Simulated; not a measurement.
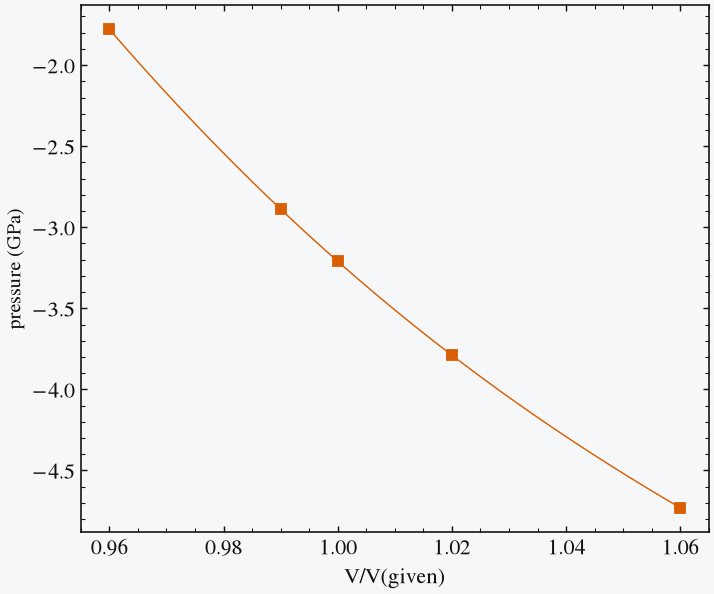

The figure shows the pressure against V/V(given).

Calculation: periodic Kohn-Sham DFT of a crystal at fixed atoms, scaled to the stated factor times the given cell; pressure positive in compression, energy less spherical unpolarised free atoms. Level: PBEsol.

For which of these solids was it computed?
A. CuI, P6_3mc (No. 186), 28.5 Å³/atom
B. ZnPt, P4/mmm (No. 123), 14.4 Å³/atom
C. TePd, P6_3/mmc (No. 194), 21.2 Å³/atom

A, CuI: pressure from −4.730 GPa to −1.779 GPa. The others give: ZnPt, pressure from −11.9 GPa to 6.7 GPa; TePd, pressure from −6.4 GPa to 4.3 GPa.

For CuI, limits of the calculation: PAW files made with PBE; field gradient without spin-orbit coupling on heavy atoms; no spin-orbit coupling on heavy atoms; the volumes run don't bracket the minimum of the energy, so any equilibrium value is extrapolated; shape and atomic fractions are frozen while scaling, which makes layered, chain and framework solids too stiff.

For TePd, limits of the calculation: field gradient without spin-orbit coupling on heavy atoms; no gap: field gradients move with the k mesh; no spin-orbit coupling on heavy atoms; shape and atomic fractions are frozen while scaling, which makes layered, chain and framework solids too stiff.

For ZnPt, limits of the calculation: PAW files made with PBE; field gradient without spin-orbit coupling on heavy atoms; no gap: field gradients move with the k mesh; no spin-orbit coupling on heavy atoms; shape and atomic fractions are frozen while scaling, which makes layered, chain and framework solids too stiff.

Time and hardware: 13 timed runs behind this (inputs of 2 to 4 atoms) took 5.2 to 94 s of wall time each (median 20 s), on one thread of Arm Neoverse V1 or Arm Neoverse V2. Launch command of the longest: `dft run input.yaml --threads 1 --pin off --max-ram 6144MiB --backend cpu --events-out ev --progress --plain --runs-dir out`. The hosts were shared, and the program was a development build.
